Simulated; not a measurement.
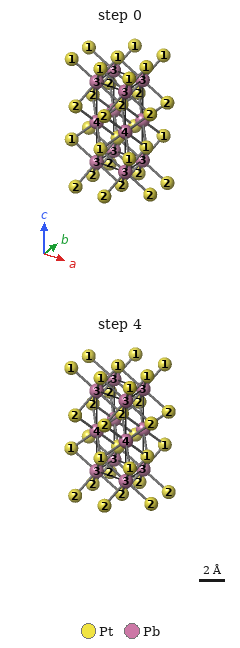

The structure of crystalline PtPb (set up in P6_3/mmc) before (top) and after (bottom) a relaxation, at one scale.

A ball-and-stick model of the cell of the calculation, seen slightly off an axis.

Case: uniaxial strain along c of -6.0 %; a, b and atoms relaxed.

Theory: DFT PBEsol, scalar-relativistic, plane waves, PAW.

The input:
```yaml
crystal:
  lattice:
    - [3.7992800412, 0.0, 0.0]
    - [-1.8996400206, 3.2902730318, 0.0]
    - [0.0, 0.0, 6.8301710127]
  atoms:
    - { symbol: Pt, position: [0.3333333334, 0.6666666666, 0.25] }
    - { symbol: Pt, position: [0.6666666666, 0.3333333334, 0.75] }
    - { symbol: Pb, position: [0.0, 0.0, 0.0] }
    - { symbol: Pb, position: [0.0, 0.0, 0.5] }
basis:
  ecutwfc: 420
kpoints:
  mp_grid: { grid: [18, 18, 8] }
hamiltonian:
  xc: pbesol
scf:
  occupations: { method: gaussian, width: 0.1 }
output:
  forces: true
  stress: true
  eigenvalues: true
relax:
  adjacent_minimum: "off"
  f_tol: 0.008
  max_steps: 40
  cell: { stress_tol: 0.015, fix: [c, angles] }
```

Command:
```bash
dft run input.yaml --threads 1 --pin off --max-ram 2560MiB --backend cpu --events-out ev --progress --plain --runs-dir out
```

Q: What changed between the two?

A: The run was cut off at its time limit before the relaxation converged, so the last structure is only a point on the way. Over 3 accepted moves (4 points after the start) the energy falls by 9.0 meV per atom. All forces vanish by symmetry, so only the cell relaxes. Pressure: 4.98 GPa at the start and 1.09 GPa at the end. The line search rejected the trial step at point 1 of the run, counted from 0. No atom moves by more than 0.005 Å relative to the cell. Cell: a = b 3.799 → 3.870 Å (+1.9 %), c unchanged at 6.830 Å. Volume +3.8 %. Some distances before and after: Pt1–Pb3 2.780 → 2.812 Å. The space group stays P6_3/mmc (No. 194).

Cost: the PBEsol cell relaxation behind this (4 atoms in its input) was stopped at its time limit after 6.8 min of wall time on one thread of Arm Neoverse V1, with a peak memory of 1.2 GiB. The host was shared, and the program was a development build.
